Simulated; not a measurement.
## Geometry relaxation of Al$_{2}$Ga$_{2}$As$_{3}$N (part 1 of 3)

System: Al$_{2}$Ga$_{2}$As$_{3}$N (P3m1, 16 atoms in the cell).
Method: DFT LDA, scalar-relativistic, plane waves, PAW, no spin polarisation.

The structure derives from a Materials Project entry. It belongs to a series of runs on one base structure; here: 6 of 8 N sites taken by As, cell and atoms relaxed. Figures and captions count atoms from 1; the log counts them from 0 in places.

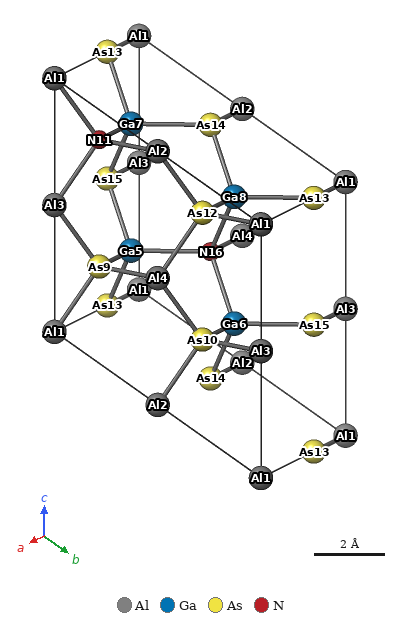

**Figure 1.** The input geometry (ball-and-stick view of the cell of the calculation, seen slightly off an axis; atoms are numbered from 1 in the order of the input). An atom can appear more than once, as a periodic image.

## Input
```yaml
crystal:
  lattice:
    - [0.0, 0.0, -6.1549901625]
    - [7.4997062791, 0.0, 0.0]
    - [-3.7498531396, -6.4949361586, 0.0]
  atoms:
    - { symbol: Al, position: [0.0022180474, 0.0, 0.0] }
    - { symbol: Al, position: [0.0022180474, 0.5, 0.0] }
    - { symbol: Al, position: [0.0022180474, 0.0, 0.5] }
    - { symbol: Al, position: [0.0022180474, 0.5, 0.5] }
    - { symbol: Ga, position: [0.5043014856, 0.1666666667, 0.3333333333] }
    - { symbol: Ga, position: [0.5043014856, 0.6666666667, 0.3333333333] }
    - { symbol: Ga, position: [0.5043014856, 0.1666666667, 0.8333333333] }
    - { symbol: Ga, position: [0.5043014856, 0.6666666667, 0.8333333333] }
    - { symbol: As, position: [0.8801651588, 0.1666666667, 0.3333333333] }
    - { symbol: As, position: [0.8801651588, 0.6666666667, 0.3333333333] }
    - { symbol: "N", position: [0.8801651588, 0.1666666667, 0.8333333333] }
    - { symbol: As, position: [0.8801651588, 0.6666666667, 0.8333333333] }
    - { symbol: As, position: [0.3769152982, 0.0, 0.0] }
    - { symbol: As, position: [0.3769152982, 0.5, 0.0] }
    - { symbol: As, position: [0.3769152982, 0.0, 0.5] }
    - { symbol: "N", position: [0.3769152982, 0.5, 0.5] }
basis:
  ecutwfc: 420
kpoints:
  mp_grid: { grid: [6, 6, 6] }
hamiltonian:
  xc: lda
scf:
  occupations: { method: gaussian, width: 0.02 }
output:
  forces: true
  stress: true
  eigenvalues: true
relax:
  adjacent_minimum: "off"
  f_tol: 0.015
  max_steps: 60
  cell: { stress_tol: 0.15 }
```

Machine: 2 threads of Arm Neoverse V2, 24 GiB of memory available, shared host.

Launch command:
```bash
dft run input.yaml --threads 2 --pin off --max-ram 5120MiB --backend cpu --events-out ev --progress --plain --runs-dir out
```

## The program's output
```
Engine: dft, aarch64-unknown-linux-gnu
Pseudopotentials: kind: paw
Pseudopotential: Al, paw, valence charge 3, recommended cutoff 420 eV (normal), Al.paw
Pseudopotential: Ga, paw, valence charge 13, recommended cutoff 420 eV (normal), Ga.paw
Pseudopotential: As, paw, valence charge 15, recommended cutoff 420 eV (normal), As.paw
Pseudopotential: N, paw, valence charge 5, recommended cutoff 420 eV (normal), N.paw
Functional definition: SPW92
  exchange = slater_x
  correlation = pw_c
Crystal: 16 atoms, lattice volume = 299.810 Å³
Basis set: ecut = 420 eV, 5817 PW (Γ)
Bands: 99, of which v1, the nominal top of the filled ones, is band 82 counted from 1 (81 counted from 0)
Symmetry: 6 space group operations
Space group: P3m1 (ITA 156), of the structure as read, at distance tolerance 6.7e-5 Å
k-points: 34 of 216 (time reversal used)
Non-local potential: Al, projectors of the file, l = 0: 2, l = 1: 2, l = 2: 1
Non-local potential: Ga, projectors of the file, l = 0: 2, l = 1: 2, l = 2: 3, l = 3: 1
Non-local potential: As, projectors of the file, l = 0: 2, l = 1: 2, l = 2: 3, l = 3: 1
Non-local potential: N, projectors of the file, l = 0: 2, l = 1: 2, l = 2: 1
PAW form: soft (Blöchl's): semilocal exchange-correlation on the pseudo side does not see the compensation charge
PAW frozen core: Al, regenerated for the run's functional, and the local potential with it (the file was generated under x = pbe(κ = 0.804, μ = 0.2195149727645171), c = pbe(β = 0.06672455060314922))
PAW frozen core: Ga, regenerated for the run's functional, and the local potential with it (the file was generated under x = pbe(κ = 0.804, μ = 0.2195149727645171), c = pbe(β = 0.06672455060314922))
PAW frozen core: As, regenerated for the run's functional, and the local potential with it (the file was generated under x = pbe(κ = 0.804, μ = 0.2195149727645171), c = pbe(β = 0.06672455060314922))
PAW frozen core: N, regenerated for the run's functional, and the local potential with it (the file was generated under x = pbe(κ = 0.804, μ = 0.2195149727645171), c = pbe(β = 0.06672455060314922))
PAW one-centre angular grid: Al, 110 points (default); XC on 64 Gauss nodes
PAW one-centre angular grid: Ga, 590 points (default); XC on 64 Gauss nodes
PAW one-centre angular grid: As, 590 points (default); XC on 64 Gauss nodes
PAW one-centre angular grid: N, 110 points (default); XC on 64 Gauss nodes
Initial density: superposition of atomic densities (neutral atoms: chi_scale 0, normalization atom), corrected by the library's trained network
Initial wavefunctions: pseudopotential atomic-orbital guess
Functional: x = slater, c = lda
SCF iter   1: F=—  HF=-46270.594512 eV  |F-HF|=—  |Δ(HF+E_count)|=         —  Δρ=9.13e-3  dr2=3.61e-1  ethr=1.77e-3  ⟨swp⟩=6.3  Hψ=13551  notcnv=0  defer=58
preconditioner: auto → Resta (q_TF=auto, 2.467 Å⁻¹)  ε∞=3.9  [insulator: Δε(μ)=0.447 eV  Ē_g=12.850 eV  σ=0.020 eV  W_gap=1.00  n_scr=70 (ndim 8)  ℏωp=21.9 eV  f_vac=0.023  D(μ)=0.00/eV (n_scr^D=0)  ε∞_Penn≈3.9]
SCF iter   2: F=—  HF=-46270.545843 eV  |F-HF|=—  |Δ(HF+E_count)|=   4.87e-2  Δρ=5.96e-3  dr2=1.09e-1  ethr=2.20e-4  ⟨swp⟩=2.8  Hψ=5296  notcnv=0  defer=361
SCF iter   3: F=—  HF=-46270.527695 eV  |F-HF|=—  |Δ(HF+E_count)|=   1.81e-2  Δρ=1.88e-3  dr2=8.45e-3  ethr=6.65e-5  ⟨swp⟩=2.4  Hψ=4344  notcnv=0  defer=362
SCF iter   4: F=—  HF=-46270.525765 eV  |F-HF|=—  |Δ(HF+E_count)|=   1.93e-3  Δρ=5.33e-4  dr2=9.98e-4  ethr=5.16e-6  ⟨swp⟩=2.0  Hψ=4171  notcnv=0  defer=362
SCF iter   5: F=—  HF=-46270.525583 eV  |F-HF|=—  |Δ(HF+E_count)|=   1.82e-4  Δρ=2.49e-4  dr2=2.21e-4  ethr=6.09e-7  ⟨swp⟩=2.0  Hψ=4772  notcnv=0  defer=362
SCF iter   6: F=—  HF=-46270.525550 eV  |F-HF|=—  |Δ(HF+E_count)|=   3.29e-5  Δρ=7.66e-5  dr2=1.92e-5  ethr=1.35e-7  ⟨swp⟩=2.0  Hψ=4066  notcnv=0  defer=362
SCF iter   7: F=—  HF=-46270.525526 eV  |F-HF|=—  |Δ(HF+E_count)|=   2.41e-5  Δρ=3.20e-5  dr2=4.14e-6  ethr=1.17e-8  ⟨swp⟩=2.0  Hψ=5131  notcnv=0  defer=362
SCF iter   8: F=—  HF=-46270.525525 eV  |F-HF|=—  |Δ(HF+E_count)|=   7.09e-7  Δρ=9.43e-6  dr2=3.16e-7  ethr=2.52e-9  ⟨swp⟩=2.0  Hψ=4771  notcnv=0  defer=362
SCF iter   9: F=-46270.525525 eV  HF=-46270.525525 eV  |F-HF|=4.07e-9  |Δ(HF+E_count)|=   1.69e-8  Δρ=1.58e-6  dr2=8.28e-9  ethr=6.10e-11  ⟨swp⟩=10.3  Hψ=14041  notcnv=0
SCF 1 converged in 9 iterations: F = -46270.525525 eV  dr2 = 8.28e-9
  greatest PAW one-centre occupation: 0.999 electrons in one spin orbital (limit 2), on the As atom at site 14 (counted from 0), in its partial waves of l = 2
relax step   1: F+E_penalty+E_count = -46270.52552499 eV  Δ(F+E_penalty+E_count) = +0.000e0 eV  max|allowed force component| = 3.654e0 eV/Å  Δτ_max = 0.0000 Å  P = +4.585 GPa  Ω = 299.810 Å³  (9 SCF iters, dr2 threshold 1.00e-7 eV, accepted)
Crystal: 16 atoms, lattice volume = 300.040 Å³
Basis set: ecut = 420 eV, 5829 PW (Γ)
Initial density: handed on by an earlier stage of this run
Initial wavefunctions: those handed on with the density
iter 1 solved again at ethr=5.13e-4 eV; its pass at ethr=3.10e-3 eV (dr2=8.42e-1 eV) is discarded
SCF iter   1: F=—  HF=-46274.792588 eV  |F-HF|=—  |Δ(HF+E_count)|=         —  Δρ=1.93e-2  dr2=8.45e-1  ethr=5.13e-4  ⟨swp⟩=2.4  Hψ=13957  notcnv=0
preconditioner: auto → Resta (q_TF=auto, 2.467 Å⁻¹)  ε∞=3.9  [insulator: Δε(μ)=0.586 eV  Ē_g=12.947 eV  σ=0.020 eV  W_gap=1.00  n_scr=70 (ndim 8)  ℏωp=21.9 eV  f_vac=0.019  D(μ)=0.00/eV (n_scr^D=0)  ε∞_Penn≈3.9]
SCF iter   2: F=—  HF=-46274.639736 eV  |F-HF|=—  |Δ(HF+E_count)|=   1.53e-1  Δρ=8.65e-3  dr2=1.75e-1  ethr=5.13e-4  ⟨swp⟩=3.3  Hψ=5568  notcnv=0
SCF iter   3: F=—  HF=-46274.611263 eV  |F-HF|=—  |Δ(HF+E_count)|=   2.85e-2  Δρ=4.71e-3  dr2=3.99e-2  ethr=1.07e-4  ⟨swp⟩=2.7  Hψ=5303  notcnv=0  defer=248
SCF iter   4: F=—  HF=-46274.606520 eV  |F-HF|=—  |Δ(HF+E_count)|=   4.74e-3  Δρ=2.22e-3  dr2=1.09e-2  ethr=2.44e-5  ⟨swp⟩=2.0  Hψ=4545  notcnv=0  defer=355
SCF iter   5: F=—  HF=-46274.604577 eV  |F-HF|=—  |Δ(HF+E_count)|=   1.94e-3  Δρ=6.71e-4  dr2=1.57e-3  ethr=6.66e-6  ⟨swp⟩=2.0  Hψ=5002  notcnv=0  defer=355
SCF iter   6: F=—  HF=-46274.604260 eV  |F-HF|=—  |Δ(HF+E_count)|=   3.17e-4  Δρ=1.54e-4  dr2=6.57e-5  ethr=9.57e-7  ⟨swp⟩=2.0  Hψ=4063  notcnv=0  defer=355
SCF iter   7: F=—  HF=-46274.604263 eV  |F-HF|=—  |Δ(HF+E_count)|=   2.90e-6  Δρ=6.08e-5  dr2=1.24e-5  ethr=4.01e-8  ⟨swp⟩=2.0  Hψ=4791  notcnv=0  defer=355
SCF iter   8: F=-46274.604261 eV  HF=-46274.604261 eV  |F-HF|=2.57e-7  |Δ(HF+E_count)|=   1.52e-6  Δρ=1.97e-5  dr2=1.27e-6  ethr=9.76e-10  ⟨swp⟩=8.8  Hψ=16949  notcnv=0
SCF 2 converged in 8 iterations: F = -46274.604261 eV  dr2 = 1.27e-6
  greatest PAW one-centre occupation: 0.999 electrons in one spin orbital (limit 2), on the As atom at site 12 (counted from 0), in its partial waves of l = 2
relax step   2: F+E_penalty+E_count = -46274.60426142 eV  Δ(F+E_penalty+E_count) = -4.079e0 eV  max|allowed force component| = 2.444e0 eV/Å  Δτ_max = 0.1966 Å  P = +0.256 GPa  Ω = 300.040 Å³  energy of the carried Pulay correction = -1.650e-4 eV  (8 SCF iters, dr2 threshold 1.60e-6 eV, accepted)
Crystal: 16 atoms, lattice volume = 291.819 Å³
Basis set: ecut = 420 eV, 5721 PW (Γ)
iter 1 solved again at ethr=6.89e-4 eV; its pass at ethr=3.10e-3 eV (dr2=1.13e0 eV) is discarded
SCF iter   1: F=—  HF=-46276.283313 eV  |F-HF|=—  |Δ(HF+E_count)|=         —  Δρ=2.17e-2  dr2=1.13e0  ethr=6.89e-4  ⟨swp⟩=2.7  Hψ=14991  notcnv=0
preconditioner: auto → Resta (q_TF=auto, 2.478 Å⁻¹)  ε∞=3.9  [insulator: Δε(μ)=0.295 eV  Ē_g=13.072 eV  σ=0.020 eV  W_gap=1.00  n_scr=70 (ndim 8)  ℏωp=22.2 eV  f_vac=0.015  D(μ)=0.00/eV (n_scr^D=0)  ε∞_Penn≈3.9]
SCF iter   2: F=—  HF=-46276.051546 eV  |F-HF|=—  |Δ(HF+E_count)|=   2.32e-1  Δρ=8.03e-3  dr2=1.31e-1  ethr=6.89e-4  ⟨swp⟩=3.3  Hψ=6283  notcnv=0
SCF iter   3: F=—  HF=-46276.028048 eV  |F-HF|=—  |Δ(HF+E_count)|=   2.35e-2  Δρ=4.30e-3  dr2=2.97e-2  ethr=7.98e-5  ⟨swp⟩=2.8  Hψ=4937  notcnv=0  defer=363
SCF iter   4: F=—  HF=-46276.023391 eV  |F-HF|=—  |Δ(HF+E_count)|=   4.66e-3  Δρ=1.26e-3  dr2=4.43e-3  ethr=1.81e-5  ⟨swp⟩=2.0  Hψ=4986  notcnv=0  defer=363
SCF iter   5: F=—  HF=-46276.022570 eV  |F-HF|=—  |Δ(HF+E_count)|=   8.20e-4  Δρ=3.76e-4  dr2=4.72e-4  ethr=2.70e-6  ⟨swp⟩=2.0  Hψ=4923  notcnv=0  defer=363
SCF iter   6: F=—  HF=-46276.022450 eV  |F-HF|=—  |Δ(HF+E_count)|=   1.20e-4  Δρ=8.52e-5  dr2=1.99e-5  ethr=2.88e-7  ⟨swp⟩=2.0  Hψ=4731  notcnv=0  defer=363
SCF iter   7: F=-46276.022451 eV  HF=-46276.022452 eV  |F-HF|=7.77e-7  |Δ(HF+E_count)|=   2.31e-6  Δρ=2.13e-5  dr2=1.47e-6  ethr=9.76e-10  ⟨swp⟩=9.0  Hψ=18194  notcnv=0
SCF 3 converged in 7 iterations: F = -46276.022451 eV  dr2 = 1.47e-6
relax step   3: F+E_penalty+E_count = -46276.02245139 eV  Δ(F+E_penalty+E_count) = -1.418e0 eV  max|allowed force component| = 7.677e-1 eV/Å  Δτ_max = 0.1972 Å  P = +1.782 GPa  Ω = 291.819 Å³  energy of the carried Pulay correction = +5.818e-3 eV  (7 SCF iters, dr2 threshold 1.60e-6 eV, accepted)
Crystal: 16 atoms, lattice volume = 297.583 Å³
Basis set: ecut = 420 eV, 5781 PW (Γ)
iter 1 solved again at ethr=1.58e-5 eV; its pass at ethr=3.10e-3 eV (dr2=2.59e-2 eV) is discarded
SCF iter   1: F=—  HF=-46276.088289 eV  |F-HF|=—  |Δ(HF+E_count)|=         —  Δρ=2.91e-3  dr2=2.61e-2  ethr=1.58e-5  ⟨swp⟩=3.4  Hψ=14963  notcnv=0
preconditioner: auto → Resta (q_TF=auto, 2.470 Å⁻¹)  ε∞=3.9  [insulator: Δε(μ)=0.204 eV  Ē_g=12.902 eV  σ=0.020 eV  W_gap=1.00  n_scr=70 (ndim 8)  ℏωp=22.0 eV  f_vac=0.019  D(μ)=0.00/eV (n_scr^D=0)  ε∞_Penn≈3.9]
SCF iter   2: F=—  HF=-46276.081740 eV  |F-HF|=—  |Δ(HF+E_count)|=   6.55e-3  Δρ=1.43e-3  dr2=5.76e-3  ethr=1.58e-5  ⟨swp⟩=2.4  Hψ=5693  notcnv=0
SCF iter   3: F=—  HF=-46276.080304 eV  |F-HF|=—  |Δ(HF+E_count)|=   1.44e-3  Δρ=6.73e-4  dr2=1.51e-3  ethr=3.51e-6  ⟨swp⟩=2.0  Hψ=5395  notcnv=0
SCF iter   4: F=—  HF=-46276.079932 eV  |F-HF|=—  |Δ(HF+E_count)|=   3.71e-4  Δρ=1.37e-4  dr2=6.98e-5  ethr=9.19e-7  ⟨swp⟩=2.0  Hψ=5049  notcnv=0
SCF iter   5: F=—  HF=-46276.079930 eV  |F-HF|=—  |Δ(HF+E_count)|=   2.02e-6  Δρ=5.51e-5  dr2=1.18e-5  ethr=4.26e-8  ⟨swp⟩=2.0  Hψ=5134  notcnv=0
SCF iter   6: F=—  HF=-46276.079929 eV  |F-HF|=—  |Δ(HF+E_count)|=   1.71e-6  Δρ=2.62e-5  dr2=2.48e-6  ethr=7.17e-9  ⟨swp⟩=2.0  Hψ=6149  notcnv=0
SCF iter   7: F=-46276.079928 eV  HF=-46276.079929 eV  |F-HF|=9.54e-8  |Δ(HF+E_count)|=   6.46e-9  Δρ=7.97e-6  dr2=2.40e-7  ethr=9.76e-10  ⟨swp⟩=6.9  Hψ=13289  notcnv=0
SCF 4 converged in 7 iterations: F = -46276.079928 eV  dr2 = 2.40e-7
relax step   4: F+E_penalty+E_count = -46276.07992843 eV  Δ(F+E_penalty+E_count) = -5.748e-2 eV  max|allowed force component| = 2.707e-1 eV/Å  Δτ_max = 0.0599 Å  P = -0.078 GPa  Ω = 297.583 Å³  energy of the carried Pulay correction = +1.606e-3 eV  (7 SCF iters, dr2 threshold 1.60e-6 eV, accepted)
Crystal: 16 atoms, lattice volume = 297.453 Å³
iter 1 solved again at ethr=1.12e-6 eV; its pass at ethr=3.10e-3 eV (dr2=1.84e-3 eV) is discarded
SCF iter   1: F=—  HF=-46276.085659 eV  |F-HF|=—  |Δ(HF+E_count)|=         —  Δρ=1.02e-3  dr2=2.01e-3  ethr=1.12e-6  ⟨swp⟩=4.2  Hψ=13576  notcnv=0
preconditioner: auto → Resta (q_TF=auto, 2.471 Å⁻¹)  ε∞=3.9  [insulator: Δε(μ)=0.214 eV  Ē_g=12.908 eV  σ=0.020 eV  W_gap=1.00  n_scr=70 (ndim 8)  ℏωp=22.0 eV  f_vac=0.016  D(μ)=0.00/eV (n_scr^D=0)  ε∞_Penn≈3.9]
SCF iter   2: F=—  HF=-46276.085211 eV  |F-HF|=—  |Δ(HF+E_count)|=   4.49e-4  Δρ=4.88e-4  dr2=4.19e-4  ethr=1.12e-6  ⟨swp⟩=2.0  Hψ=5069  notcnv=0
SCF iter   3: F=—  HF=-46276.085082 eV  |F-HF|=—  |Δ(HF+E_count)|=   1.28e-4  Δρ=2.16e-4  dr2=1.00e-4  ethr=2.56e-7  ⟨swp⟩=2.0  Hψ=5028  notcnv=0
SCF iter   4: F=—  HF=-46276.085058 eV  |F-HF|=—  |Δ(HF+E_count)|=   2.40e-5  Δρ=3.26e-5  dr2=3.22e-6  ethr=6.12e-8  ⟨swp⟩=2.0  Hψ=5127  notcnv=0
SCF iter   5: F=—  HF=-46276.085058 eV  |F-HF|=—  |Δ(HF+E_count)|=   1.71e-7  Δρ=2.35e-5  dr2=1.88e-6  ethr=9.76e-10  ⟨swp⟩=7.6  Hψ=15210  notcnv=0
SCF iter   6: F=-46276.085058 eV  HF=-46276.085058 eV  |F-HF|=8.05e-9  |Δ(HF+E_count)|=   4.09e-7  Δρ=4.31e-6  dr2=5.77e-8  ethr=9.76e-10  ⟨swp⟩=5.0  Hψ=11922  notcnv=0
SCF 5 converged in 6 iterations: F = -46276.085058 eV  dr2 = 5.77e-8
```

Timing: the LDA cell relaxation behind this (16 atoms in its input) took 7 min on 2 threads of Arm Neoverse V2. The machine was shared, so the time is rough. The program was a development build.
